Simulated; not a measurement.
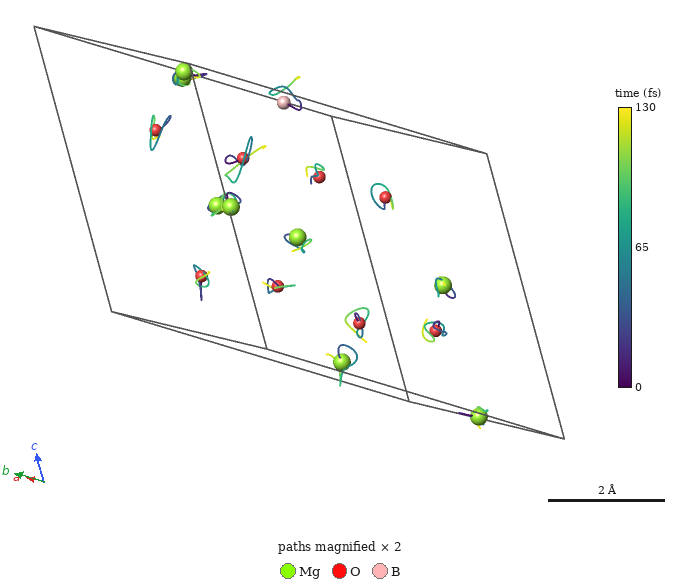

Molecular dynamics of MgO with an interstitial B (17 atoms in the cell), 130 fs long. Lines trace each atom's path, coloured by time; spheres stand at the starting positions. The excursions are magnified 2 times. Seen from a free direction in the reduced simulation cell.

Theory: DFT PBE, scalar-relativistic, plane waves, PAW. Set-up: plane-wave cutoff 420 eV; k-point mesh 2 × 2 × 2; Fermi-Dirac smearing 0.05 eV; spin collinear; low-accuracy preset; constant energy (NVE); velocities drawn for 1800 K; time step 1 fs.

Q: How do the atoms move?

A: In the second half of the run the atoms are, in the root-mean-square, this far from where they began (common drift taken out): B 0.19 Å, O 0.14 Å, Mg 0.11 Å. That is small against the typical shortest distance between atoms in the first frame, about 1.8 Å: the atoms vibrate about their sites and the arrangement holds.

Limits of the set-up: the k-point mesh is coarse for a cell with partly filled bands; the program's low-accuracy preset was used; the periodic images lie only 5.4 Å apart, so the values are limited by the cell's size.

Cost: 16 min on 1 thread of Arm Neoverse V2, with other jobs on the host, peak memory 0.45 GiB.

PAW datasets: the set soft_1.
